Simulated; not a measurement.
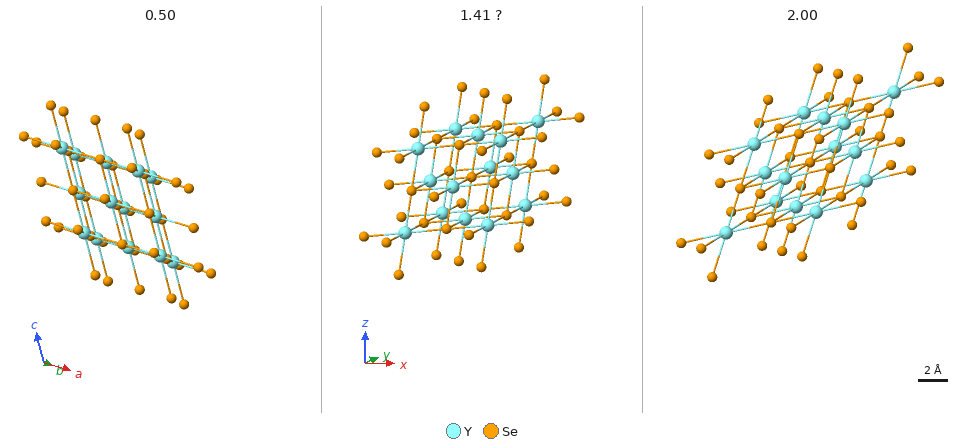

A scan of solid YSe (Fm-3m): the ratio of the cell's length along [111] to its lengths across, counted as 1 for the reference, is changed at fixed volume (a trigonal path), with the atoms kept at their fractional coordinates. x, y and z are the Cartesian axes of the input. Style: ball-and-stick. Shown: the conventional cell (4 times the calculation's cell), slightly off an axis. Lengths and directions refer to the drawn axes.

These are results of DFT PBEsol, scalar-relativistic, plane waves, PAW, not measurements. (plane-wave cutoff 420 eV; k-point mesh 16 × 16 × 16; occupations gaussian; smearing width 0.15 eV; no spin polarisation). Energies (free energies at the smearing named) are counted from the cell as listed in its source, which wasn't relaxed.

```json
{"axial ratio over its reference value": "0.50", "ΔE (meV/atom)": "293"}
{"axial ratio over its reference value": "0.60", "ΔE (meV/atom)": "297"}
{"axial ratio over its reference value": "0.71", "ΔE (meV/atom)": "203"}
{"axial ratio over its reference value": "0.85", "ΔE (meV/atom)": "51"}
{"axial ratio over its reference value": "0.93", "ΔE (meV/atom)": "9"}
{"axial ratio over its reference value": "1.00", "ΔE (meV/atom)": "0"}
{"axial ratio over its reference value": "1.08", "ΔE (meV/atom)": "8"}
{"axial ratio over its reference value": "1.20", "ΔE (meV/atom)": "54"}
{"axial ratio over its reference value": "1.41", "ΔE (meV/atom)": "?"}
{"axial ratio over its reference value": "1.70", "ΔE (meV/atom)": "806"}
{"axial ratio over its reference value": "2.00", "ΔE (meV/atom)": "1294"}
```

Q: Estimate the missing energy from the other rows, and compare with the calculation.

A: A straight line between the two neighbours gives 370 meV/atom. A cubic through the four nearest rows (1.08, 1.20, 1.70, 2.00) gives, with Lagrange weights, (−0.5249)(8) + (1.1763)(54) + (0.4396)(806) + (−0.0910)(1294) = 296 meV/atom. The calculation gives 257 meV/atom, so the cubic is 39 meV/atom too high and the straight line 113 meV/atom too high, as the curve bends upwards here.

The whole profile:

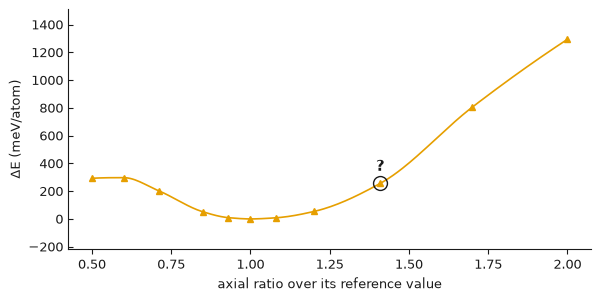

Cost: 11 of the runs behind this (PBEsol single point; inputs of 2 atoms) took 5 to 17 s of wall time each (median 14 s), on one thread of Arm Neoverse V2. Launch command: `dft run input.yaml --threads 1 --pin off --max-ram 2560MiB --backend cpu --events-out ev --progress --plain --runs-dir out`. The hosts were shared with other jobs. The program was a development build.
